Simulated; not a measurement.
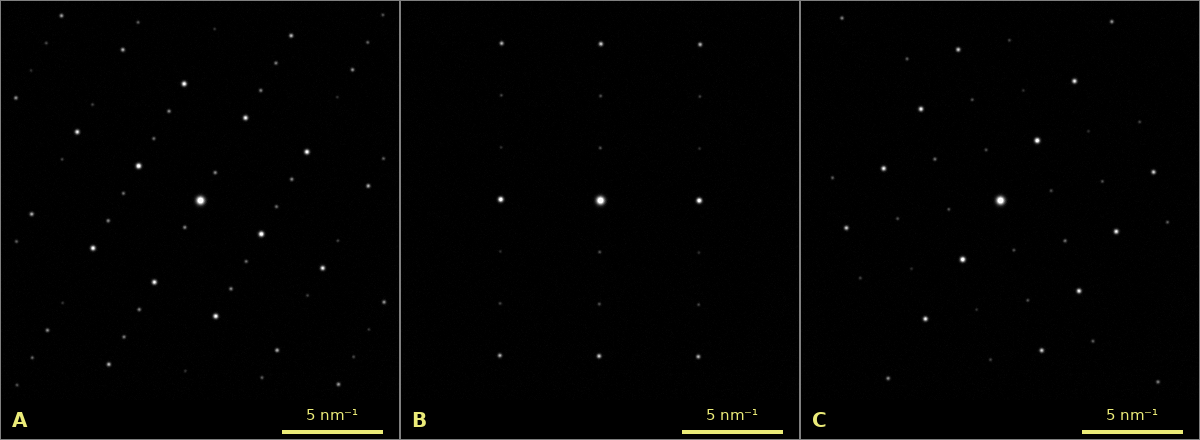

Computed electron diffraction patterns, 300 kV, single scattering only, B = 0.5 Å².

All three come from Nd2TeO2, space group I4/mmm (No. 139), a = 4.03 Å, c = 12.77 Å. Structure: the input geometry of an electronic-structure calculation (not necessarily at equilibrium).

```cif
data_structure
_symmetry_space_group_name_H-M 'I4/mmm'
_symmetry_Int_Tables_number 139
_cell_length_a 4.0308
_cell_length_b 4.0308
_cell_length_c 12.7710
_cell_angle_alpha 90.000
_cell_angle_beta 90.000
_cell_angle_gamma 90.000
_cell_volume 207.49
loop_
_atom_site_label
_atom_site_type_symbol
_atom_site_symmetry_multiplicity
_atom_site_Wyckoff_symbol
_atom_site_fract_x
_atom_site_fract_y
_atom_site_fract_z
_atom_site_occupancy
Te1 Te 2 a 0.00000 0.00000 0.00000 1
O1 O 4 d 0.50000 0.00000 0.25000 1
Nd1 Nd 4 e 0.00000 0.00000 0.34045 1
```

Assign the zone axes [101], [110], [111] to A, B and C.

A is [110]: rectangular net of 0 0 2 at d = 6.39 Å and 1 -1 0 at d = 2.85 Å, at 90.0°. B is [101]: rectangular net of 1 0 -1 (weak) at d = 3.84 Å and 0 2 0 at d = 2.02 Å, at 90.0°. C is [111]: centred rectangular net of -1 0 1 (weak) at d = 3.84 Å and 0 -1 1 (weak) at d = 3.84 Å, at 84.8°.

Timing: the calculation behind this (5 atoms in its input) took 45 s of wall time on 2 threads (processor not recorded). The program was a development build.
